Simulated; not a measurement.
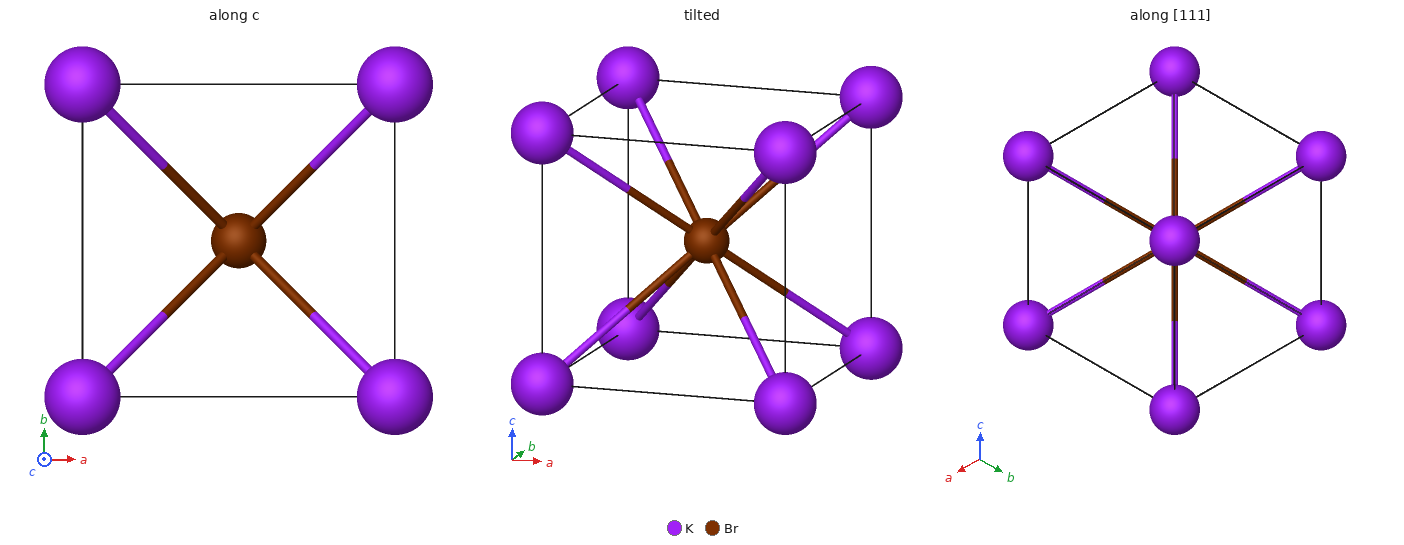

Ball-and-stick drawing of the structure, looking along the c axis, slightly off an axis and along [111]. The parallelepiped is the conventional unit cell.

The cell is given by a = 3.976 Å, b = 3.976 Å, c = 3.976 Å, α = 90.00°, β = 90.00°, γ = 90.00°.

Sticks mark Br–K up to 4.20 Å (cut-off distances).

Question: Which compound is drawn?

Answer: KBr. The cell holds 1 K, 1 Br, counting shared atoms by their share.

Question: What is the Hermann-Mauguin symbol of the space group?

Answer: Pm-3m (No. 221), with K on 1a and Br on 1b.

Question: Which prototype does it follow?

Answer: Caesium chloride (CsCl, B2) type.

Question: What extended units do the bonds make?

Answer: The bonds build a three-dimensional framework.

Provenance: a structure listed in the Materials Project. The geometry was optimised with DFT, r2SCAN, plane waves, PAW.

Run time: the r2SCAN relaxation behind this (2 atoms in its input) took 6 s of wall time on 2 threads of Arm Neoverse V2, with a peak memory of 0.42 GiB. The host was shared, and the program was a development build.
